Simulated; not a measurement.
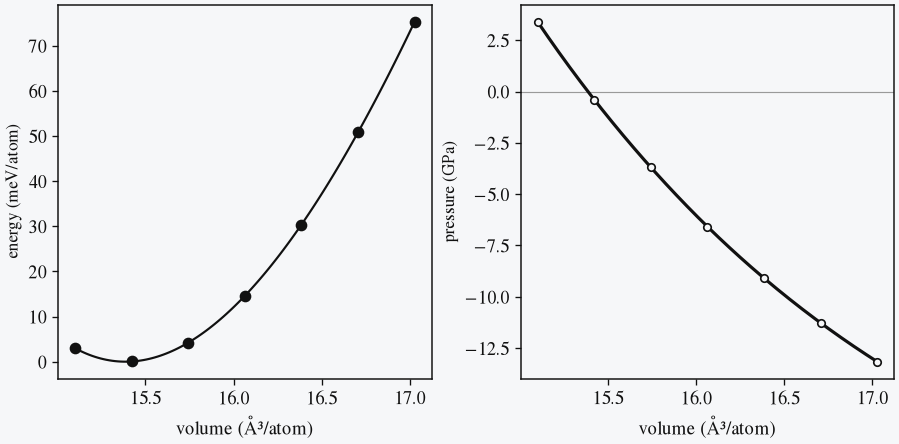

The picture above shows the energy and pressure against volume for AgRh, space group P-6m2 (No. 187).

Starting cell:
```cif
data_structure
_symmetry_space_group_name_H-M 'P 1'
_symmetry_Int_Tables_number 1
_cell_length_a 2.7776
_cell_length_b 2.7776
_cell_length_c 4.8086
_cell_angle_alpha 90.000
_cell_angle_beta 90.000
_cell_angle_gamma 120.000
_cell_volume 32.13
loop_
_atom_site_label
_atom_site_type_symbol
_atom_site_fract_x
_atom_site_fract_y
_atom_site_fract_z
_atom_site_occupancy
Ag1 Ag 0.00000 0.00000 0.50000 1
Rh1 Rh 0.66667 0.33333 0.00000 1
```

Computed with an electronic-structure code: plane-wave DFT, no spin polarisation; energies at scaled volumes of the given cell, shape and fractions fixed, counted from the fit's minimum, third-order Birch-Murnaghan fit. Level: PBE0.

- k mesh: 6×6×4
- occupations: Fermi–Dirac
- smearing width: 0.05 eV
- potentials: built-in PAW
- wave cutoff: 420 eV
- density cutoff: 1680 eV

Question: Give the fitted equation-of-state parameters.

Answer: A third-order Birch–Murnaghan fit gives V0 = 15.39 Å³/atom, B0 = 172 GPa and B′ = 5.6.

Question: What does the pressure do across the range?

Answer: It falls from 3.40 GPa at volume 15.10 Å³/atom to −13.16 GPa at 17.03 Å³/atom, and changes sign near 15.39 Å³/atom.

Caveats: coarse k mesh; the atomic fractions, and in a volume scan the shape, are frozen while scaling, which makes layered, chain and framework solids too stiff.

Timing: a run of the PBE0 equation of state behind this (2 atoms in its input) took 3.5 min of wall time on 2 threads of Arm Neoverse V2. The host was shared, and the program was a development build.
